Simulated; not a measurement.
## Geometry relaxation of WO₂ (part 1 of 2)

System: WO₂ (6 atoms in the cell).
Method: DFT PBEsol, scalar-relativistic, plane waves, PAW, PAW set soft_1, no spin polarisation.

The structure derives from an entry of the Crystallography Open Database. Figures and captions count atoms from 1; the log counts them from 0 in places.

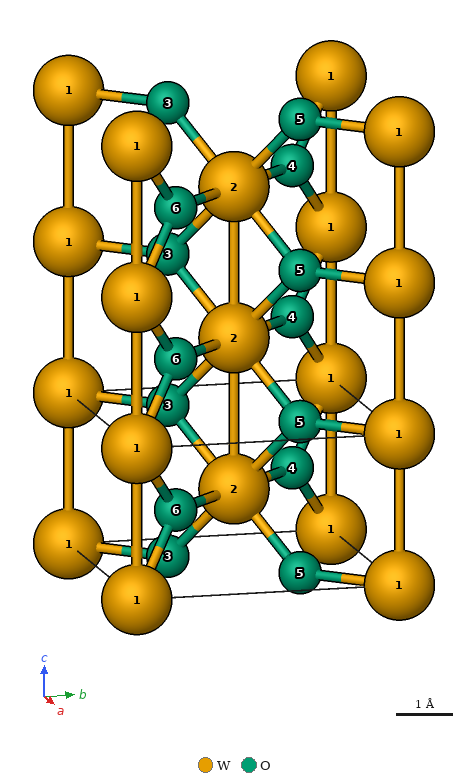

**Figure 1.** The starting structure (ball-and-stick view of the cell of the calculation, repeated 1 × 1 × 3, seen slightly off an axis; atoms are numbered from 1 in the order of the input). Near neighbours in the crystal (not all of them lie inside the picture): W has 6 O at 1.95 to 2.06 Å and 2 W at 2.77 Å; O has 3 W at 1.95 to 2.06 Å.

Summary:

| quantity | value |
| --- | --- |
| outcome | converged |
| space group (tolerance 0.01 Å) | P4₂/mnm (136) |
| electrons treated | 52 |
| free energy | −22760.0029 eV |
| Fermi energy | 14.296 eV |
| gap on the k-point mesh | none (metallic) |
| pressure | 0.00 GPa |
| final volume | 65.69 Å³ |
| largest force (length of the vector) at the end | 0.001 eV/Å |
| final cell | a = 4.953 Å, b = 4.953 Å, c = 2.678 Å, α = 90.00°, β = 90.00°, γ = 90.00° |
| hardware | 4 threads of Arm Neoverse N1, 98 GiB of memory available, shared host |
| wall time | 17 s (CPU time 62 s) |
| peak memory | 0.43 GiB |

Remarks:

The program warns: the PAW datasets were made with another functional. Spin–orbit coupling is left out, which matters for W.

The input:
```yaml
crystal:
  lattice:
    - [4.86, 0.0, 0.0]
    - [0.0, 4.86, 0.0]
    - [0.0, 0.0, 2.77]
  atoms:
    - { symbol: W, position: [0.0, 0.0, 0.0] }
    - { symbol: W, position: [0.5, 0.5, 0.5] }
    - { symbol: O, position: [0.3, 0.3, 0.0] }
    - { symbol: O, position: [0.2, 0.8, 0.5] }
    - { symbol: O, position: [0.7, 0.7, 0.0] }
    - { symbol: O, position: [0.8, 0.2, 0.5] }
basis:
  ecutwfc: 520.0
kpoints:
  mp_grid: { grid: [4, 4, 8] }
hamiltonian:
  xc: pbesol
  pseudopotentials: { kind: paw, paw: { folder: soft_1 } }
scf:
  occupations: { method: gaussian, width: 0.1 }
output:
  forces: true
  stress: true
  eigenvalues: true
relax:
  adjacent_minimum: "off"
  f_tol: 0.05
  max_steps: 80
  cell: { stress_tol: 0.5 }
```

Run as:
```bash
dft run input.yaml --threads 4 --pin off --max-ram 8192MiB --backend cpu --events-out ev --progress --plain --runs-dir out
```

The program's output:
```
Warning: [file] the record states the generating functional pbe (its physics header spells it `PBE`), which answers neither for hamiltonian.xc's functional nor for the pbesol family's — results may be inconsistent (PPs are generated against a specific XC)
Warning: [file] the record states the generating functional pbe (its physics header spells it `PBE`), which answers neither for hamiltonian.xc's functional nor for the pbesol family's — results may be inconsistent (PPs are generated against a specific XC)
Engine: dft, aarch64-unknown-linux-gnu
Pseudopotentials: kind: paw
Pseudopotential: W, paw, valence charge 14, recommended cutoff 420 eV (normal), [file]
Pseudopotential: O, paw, valence charge 6, recommended cutoff 420 eV (normal), [file]
Functional definition: PBEsol
  exchange = pbesol_x
  correlation = pbesol_c
Crystal: 6 atoms, lattice volume = 65.426 Å³
Basis set: ecut = 520 eV, 1759 PW (Γ), exchange–correlation on 80×80×48 points (8 copies of the dense FFT grid, shifted against one another)
Bands: 32, of which v1, the nominal top of the filled ones, is band 26 counted from 1 (25 counted from 0)
Symmetry: 16 space group operations
Space group: P42/mnm (ITA 136), of the structure as read, at distance tolerance 4.0e-5 Å
k-points: 30 of 128
Non-local potential: W, projectors of the file, l = 0: 3, l = 1: 2, l = 2: 2, l = 3: 1
Non-local potential: O, projectors of the file, l = 0: 2, l = 1: 2, l = 2: 1
PAW form: soft (Blöchl's): semilocal exchange-correlation on the pseudo side does not see the compensation charge
PAW frozen core: W, regenerated for the run's functional, and the local potential with it (the file was generated under x = pbe(κ = 0.804, μ = 0.2195149727645171), c = pbe(β = 0.06672455060314922))
PAW frozen core: O, regenerated for the run's functional, and the local potential with it (the file was generated under x = pbe(κ = 0.804, μ = 0.2195149727645171), c = pbe(β = 0.06672455060314922))
PAW one-centre angular grid: W, 590 points (default); XC on 64 Gauss nodes
PAW one-centre angular grid: O, 110 points (default); XC on 64 Gauss nodes
Initial density: superposition of atomic densities (chi_scale 0.1, normalization cell, long waves kept (reshape's long-wave potential 0.00 eV rms))
Initial wavefunctions: pseudopotential atomic-orbital guess
Functional: x = pbesol(κ = 0.804, μ = 0.12345679012345678), c = pbesol(β = 0.046)
SCF iter   1: F=—  HF=-22759.775624 eV  |F-HF|=—  |Δ(HF+E_count)|=         —  Δρ=7.70e-2  dr2=3.48e0  ethr=3.10e-3  ⟨swp⟩=5.6  Hψ=4063  notcnv=0
preconditioner: auto → Kerker (q_TF=auto, 2.626 Å⁻¹)  [metal: Δε(μ)=0.054 eV  Ē_g=11.967 eV  σ=0.100 eV  W_gap=0.28  n_scr=22 (ndim 8)  ℏωp=27.5 eV  f_vac=0.000  D(μ)=3.24/eV (n_scr^D=38)]
SCF iter   2: F=—  HF=-22759.223996 eV  |F-HF|=—  |Δ(HF+E_count)|=   5.52e-1  Δρ=3.76e-2  dr2=8.52e-1  ethr=3.10e-3  ⟨swp⟩=2.6  Hψ=1735  notcnv=0  defer=32
SCF iter   3: F=—  HF=-22759.051226 eV  |F-HF|=—  |Δ(HF+E_count)|=   1.73e-1  Δρ=9.59e-3  dr2=6.73e-2  ethr=1.64e-3  ⟨swp⟩=2.0  Hψ=1509  notcnv=0  defer=32
SCF iter   4: F=—  HF=-22759.049394 eV  |F-HF|=—  |Δ(HF+E_count)|=   1.83e-3  Δρ=2.63e-3  dr2=8.06e-3  ethr=1.30e-4  ⟨swp⟩=2.1  Hψ=1622  notcnv=0  defer=31
SCF iter   5: F=—  HF=-22759.051496 eV  |F-HF|=—  |Δ(HF+E_count)|=   2.10e-3  Δρ=6.55e-4  dr2=2.99e-4  ethr=1.55e-5  ⟨swp⟩=2.1  Hψ=1359  notcnv=0  defer=31
SCF iter   6: F=—  HF=-22759.051695 eV  |F-HF|=—  |Δ(HF+E_count)|=   1.98e-4  Δρ=1.47e-4  dr2=1.40e-5  ethr=5.75e-7  ⟨swp⟩=2.0  Hψ=1405  notcnv=0  defer=31
SCF iter   7: F=—  HF=-22759.051726 eV  |F-HF|=—  |Δ(HF+E_count)|=   3.09e-5  Δρ=2.70e-5  dr2=4.09e-7  ethr=2.70e-8  ⟨swp⟩=2.2  Hψ=1414  notcnv=0  defer=31
SCF iter   8: F=-22759.051726 eV  HF=-22759.051726 eV  |F-HF|=2.93e-9  |Δ(HF+E_count)|=   2.17e-7  Δρ=5.05e-6  dr2=1.03e-8  ethr=1.92e-10  ⟨swp⟩=8.0  Hψ=3915  notcnv=0
SCF 1 converged in 8 iterations: F = -22759.051726 eV  dr2 = 1.03e-8
  greatest PAW one-centre occupation: 0.999 electrons in one spin orbital (limit 2), on the W atom at site 1 (counted from 0), in its partial waves of l = 0
relax step   1: F+E_penalty+E_count = -22759.05172578 eV  Δ(F+E_penalty+E_count) = +0.000e0 eV  max|allowed force component| = 2.430e0 eV/Å  Δτ_max = 0.0000 Å  P = +12.233 GPa  Ω = 65.426 Å³  (8 SCF iters, dr2 threshold 1.00e-7 eV, accepted)
Crystal: 6 atoms, lattice volume = 66.144 Å³
Basis set: ecut = 520 eV, 1773 PW (Γ), exchange–correlation on 80×80×48 points (8 copies of the dense FFT grid, shifted against one another)
Initial density: handed on by an earlier stage of this run
Initial wavefunctions: those handed on with the density
iter 1 solved again at ethr=3.73e-4 eV; its pass at ethr=3.10e-3 eV (dr2=1.94e-1 eV) is discarded
SCF iter   1: F=—  HF=-22759.975950 eV  |F-HF|=—  |Δ(HF+E_count)|=         —  Δρ=2.13e-2  dr2=1.95e-1  ethr=3.73e-4  ⟨swp⟩=1.0  Hψ=6040  notcnv=0
preconditioner: auto → LDOS  [metal: Δε(μ)=0.065 eV  Ē_g=11.403 eV  σ=0.100 eV  W_gap=0.33  n_scr=14 (ndim 8)  ℏωp=27.4 eV  f_vac=0.052  D(μ)=2.01/eV (n_scr^D=10)  β→1.0]
SCF iter   2: F=—  HF=-22759.923970 eV  |F-HF|=—  |Δ(HF+E_count)|=   5.20e-2  Δρ=1.03e-2  dr2=4.93e-2  ethr=3.73e-4  ⟨swp⟩=2.0  Hψ=1882  notcnv=0
SCF iter   3: F=—  HF=-22759.907543 eV  |F-HF|=—  |Δ(HF+E_count)|=   1.64e-2  Δρ=1.79e-3  dr2=1.21e-3  ethr=9.49e-5  ⟨swp⟩=2.7  Hψ=1819  notcnv=0
SCF iter   4: F=—  HF=-22759.907369 eV  |F-HF|=—  |Δ(HF+E_count)|=   1.74e-4  Δρ=6.25e-4  dr2=1.31e-4  ethr=2.33e-6  ⟨swp⟩=2.1  Hψ=1500  notcnv=0
SCF iter   5: F=—  HF=-22759.907310 eV  |F-HF|=—  |Δ(HF+E_count)|=   5.91e-5  Δρ=1.41e-4  dr2=3.81e-6  ethr=2.52e-7  ⟨swp⟩=2.0  Hψ=1388  notcnv=0
SCF iter   6: F=-22759.907313 eV  HF=-22759.907313 eV  |F-HF|=7.42e-8  |Δ(HF+E_count)|=   2.98e-6  Δρ=2.49e-5  dr2=9.24e-8  ethr=1.15e-9  ⟨swp⟩=8.1  Hψ=4068  notcnv=0
SCF 2 converged in 6 iterations: F = -22759.907313 eV  dr2 = 9.24e-8
relax step   2: F+E_penalty+E_count = -22759.90731318 eV  Δ(F+E_penalty+E_count) = -8.556e-1 eV  max|allowed force component| = 7.983e-1 eV/Å  Δτ_max = 0.0941 Å  P = -0.145 GPa  Ω = 66.144 Å³  energy of the carried Pulay correction = -9.772e-5 eV  (6 SCF iters, dr2 threshold 6.00e-7 eV, accepted)
Crystal: 6 atoms, lattice volume = 64.785 Å³
Basis set: ecut = 520 eV, 1741 PW (Γ), exchange–correlation on 80×80×48 points (8 copies of the dense FFT grid, shifted against one another)
iter 1 solved again at ethr=8.61e-5 eV; its pass at ethr=3.10e-3 eV (dr2=4.48e-2 eV) is discarded
SCF iter   1: F=—  HF=-22759.995227 eV  |F-HF|=—  |Δ(HF+E_count)|=         —  Δρ=1.02e-2  dr2=4.61e-2  ethr=8.61e-5  ⟨swp⟩=1.3  Hψ=5236  notcnv=0
preconditioner: auto → LDOS  [insulator: Δε(μ)=0.218 eV  Ē_g=11.494 eV  σ=0.100 eV  W_gap=0.54  n_scr=14 (ndim 8)  ℏωp=27.7 eV  f_vac=0.046  D(μ)=1.85/eV (n_scr^D=8)  ε∞_Penn≈6.8  β→1.0]
SCF iter   2: F=—  HF=-22759.984162 eV  |F-HF|=—  |Δ(HF+E_count)|=   1.11e-2  Δρ=5.88e-3  dr2=1.64e-2  ethr=8.61e-5  ⟨swp⟩=2.3  Hψ=1846  notcnv=0  defer=2
SCF iter   3: F=—  HF=-22759.979182 eV  |F-HF|=—  |Δ(HF+E_count)|=   4.98e-3  Δρ=1.22e-3  dr2=5.64e-4  ethr=3.15e-5  ⟨swp⟩=2.1  Hψ=1504  notcnv=0  defer=2
SCF iter   4: F=—  HF=-22759.979097 eV  |F-HF|=—  |Δ(HF+E_count)|=   8.51e-5  Δρ=3.38e-4  dr2=3.50e-5  ethr=1.08e-6  ⟨swp⟩=2.0  Hψ=1461  notcnv=0  defer=2
SCF iter   5: F=—  HF=-22759.979095 eV  |F-HF|=—  |Δ(HF+E_count)|=   2.08e-6  Δρ=9.01e-5  dr2=1.43e-6  ethr=6.73e-8  ⟨swp⟩=2.0  Hψ=1341  notcnv=0  defer=2
SCF iter   6: F=-22759.979096 eV  HF=-22759.979096 eV  |F-HF|=2.48e-8  |Δ(HF+E_count)|=   1.06e-6  Δρ=1.42e-5  dr2=2.70e-8  ethr=1.15e-9  ⟨swp⟩=6.2  Hψ=3921  notcnv=0
the search or the solves at the SCF's close seem to have found levels that the self-consistency loop had missed (the run counts 2). By its estimate they hold under 1e-12 electrons; where the run keeps them, the occupations were computed again with them
SCF 3 converged in 6 iterations: F = -22759.979096 eV  dr2 = 2.70e-8
  greatest PAW one-centre occupation: 0.999 electrons in one spin orbital (limit 2), on the W atom at site 0 (counted from 0), in its partial waves of l = 0
relax step   3: F+E_penalty+E_count = -22759.97909566 eV  Δ(F+E_penalty+E_count) = -7.178e-2 eV  max|allowed force component| = 1.447e-1 eV/Å  Δτ_max = 0.0526 Å  P = +4.119 GPa  Ω = 64.785 Å³  energy of the carried Pulay correction = +8.816e-5 eV  (6 SCF iters, dr2 threshold 6.00e-7 eV, accepted)
Crystal: 6 atoms, lattice volume = 65.640 Å³
Basis set: ecut = 520 eV, 1757 PW (Γ), exchange–correlation on 80×80×48 points (8 copies of the dense FFT grid, shifted against one another)
iter 1 solved again at ethr=1.13e-5 eV; its pass at ethr=3.10e-3 eV (dr2=5.88e-3 eV) is discarded
SCF iter   1: F=—  HF=-22760.004634 eV  |F-HF|=—  |Δ(HF+E_count)|=         —  Δρ=3.41e-3  dr2=5.89e-3  ethr=1.13e-5  ⟨swp⟩=1.4  Hψ=5084  notcnv=0
preconditioner: auto → LDOS  [insulator: Δε(μ)=0.143 eV  Ē_g=11.383 eV  σ=0.100 eV  W_gap=0.53  n_scr=14 (ndim 8)  ℏωp=27.5 eV  f_vac=0.049  D(μ)=1.98/eV (n_scr^D=8)  ε∞_Penn≈6.8  β→1.0]
SCF iter   2: F=—  HF=-22760.003500 eV  |F-HF|=—  |Δ(HF+E_count)|=   1.13e-3  Δρ=2.62e-3  dr2=3.11e-3  ethr=1.13e-5  ⟨swp⟩=2.0  Hψ=1620  notcnv=0
SCF iter   3: F=—  HF=-22760.002731 eV  |F-HF|=—  |Δ(HF+E_count)|=   7.69e-4  Δρ=4.65e-4  dr2=8.31e-5  ethr=5.98e-6  ⟨swp⟩=2.0  Hψ=1439  notcnv=0
SCF iter   4: F=—  HF=-22760.002720 eV  |F-HF|=—  |Δ(HF+E_count)|=   1.10e-5  Δρ=1.01e-4  dr2=2.66e-6  ethr=1.60e-7  ⟨swp⟩=2.0  Hψ=1434  notcnv=0
SCF iter   5: F=-22760.002720 eV  HF=-22760.002720 eV  |F-HF|=4.50e-8  |Δ(HF+E_count)|=   4.19e-7  Δρ=2.47e-5  dr2=1.23e-7  ethr=1.15e-9  ⟨swp⟩=6.3  Hψ=4001  notcnv=0
SCF 4 converged in 5 iterations: F = -22760.002720 eV  dr2 = 1.23e-7
relax step   4: F+E_penalty+E_count = -22760.00272009 eV  Δ(F+E_penalty+E_count) = -2.362e-2 eV  max|allowed force component| = 2.722e-2 eV/Å  Δτ_max = 0.0123 Å  P = +0.276 GPa  Ω = 65.640 Å³  energy of the carried Pulay correction = -2.914e-5 eV  (5 SCF iters, dr2 threshold 6.00e-7 eV, accepted)
Crystal: 6 atoms, lattice volume = 65.694 Å³
iter 1 solved again at ethr=8.17e-8 eV; its pass at ethr=3.10e-3 eV (dr2=4.25e-5 eV) is discarded
SCF iter   1: F=—  HF=-22760.002903 eV  |F-HF|=—  |Δ(HF+E_count)|=         —  Δρ=2.89e-4  dr2=4.80e-5  ethr=8.17e-8  ⟨swp⟩=2.7  Hψ=4874  notcnv=0
preconditioner: auto → LDOS  [insulator: Δε(μ)=0.172 eV  Ē_g=11.375 eV  σ=0.100 eV  W_gap=0.52  n_scr=14 (ndim 8)  ℏωp=27.5 eV  f_vac=0.048  D(μ)=1.94/eV (n_scr^D=8)  ε∞_Penn≈6.8  β→1.0]
SCF iter   2: F=—  HF=-22760.002899 eV  |F-HF|=—  |Δ(HF+E_count)|=   4.37e-6  Δρ=2.29e-4  dr2=2.44e-5  ethr=8.17e-8  ⟨swp⟩=2.2  Hψ=1716  notcnv=0
SCF iter   3: F=-22760.002891 eV  HF=-22760.002891 eV  |F-HF|=2.15e-7  |Δ(HF+E_count)|=   7.98e-6  Δρ=2.98e-5  dr2=3.47e-7  ethr=1.15e-9  ⟨swp⟩=4.0  Hψ=4429  notcnv=0
SCF 5 converged in 3 iterations: F = -22760.002891 eV  dr2 = 3.47e-7
relax step   5: F+E_penalty+E_count = -22760.00289075 eV  Δ(F+E_penalty+E_count) = -1.707e-4 eV  max|allowed force component| = 4.821e-4 eV/Å  Δτ_max = 0.0010 Å  P = +0.003 GPa  Ω = 65.694 Å³  energy of the carried Pulay correction = -3.655e-5 eV  (3 SCF iters, dr2 threshold 6.00e-7 eV, accepted)
Basis set: ecut = 520 eV, 1757 PW (Γ), exchange–correlation on 80×80×40 points (8 copies of the dense FFT grid, shifted against one another)
Initial wavefunctions: pseudopotential atomic-orbital guess (no wavefunctions were taken with the density)
iter 1 solved again at ethr=9.92e-9 eV; its pass at ethr=3.10e-3 eV (dr2=5.16e-6 eV) is discarded
SCF iter   1: F=—  HF=-22760.002912 eV  |F-HF|=—  |Δ(HF+E_count)|=         —  Δρ=9.35e-5  dr2=4.96e-7  ethr=9.92e-9  ⟨swp⟩=3.9  Hψ=6922  notcnv=0
preconditioner: auto → LDOS  [insulator: Δε(μ)=0.173 eV  Ē_g=11.375 eV  σ=0.100 eV  W_gap=0.52  n_scr=14 (ndim 8)  ℏωp=27.5 eV  f_vac=0.048  D(μ)=1.93/eV (n_scr^D=8)  ε∞_Penn≈6.8  β→1.0]
SCF iter   2: F=—  HF=-22760.002908 eV  |F-HF|=—  |Δ(HF+E_count)|=   4.01e-6  Δρ=2.53e-5  dr2=2.81e-7  ethr=9.53e-10  ⟨swp⟩=2.0  Hψ=1500  notcnv=0
SCF iter   3: F=—  HF=-22760.002908 eV  |F-HF|=—  |Δ(HF+E_count)|=   1.96e-7  Δρ=7.17e-6  dr2=8.78e-9  ethr=5.40e-10  ⟨swp⟩=2.0  Hψ=1452  notcnv=0
SCF iter   4: F=-22760.002908 eV  HF=-22760.002908 eV  |F-HF|=8.66e-10  |Δ(HF+E_count)|=   1.29e-7  Δρ=1.04e-6  dr2=2.03e-10  ethr=1.15e-11  ⟨swp⟩=4.3  Hψ=3234  notcnv=0
SCF 6 converged in 4 iterations: F = -22760.002908 eV  dr2 = 2.03e-10
relax step   6: F+E_penalty+E_count = -22760.00290801 eV  Δ(F+E_penalty+E_count) = -1.726e-5 eV  max|allowed force component| = 4.207e-4 eV/Å  Δτ_max = 0.0000 Å  P = -0.002 GPa  Ω = 65.694 Å³  stress off target by 3.96e-2 GPa  SCF on the basis re-selected at this cell (its energy is not comparable with the rows above)  (4 SCF iters)
```
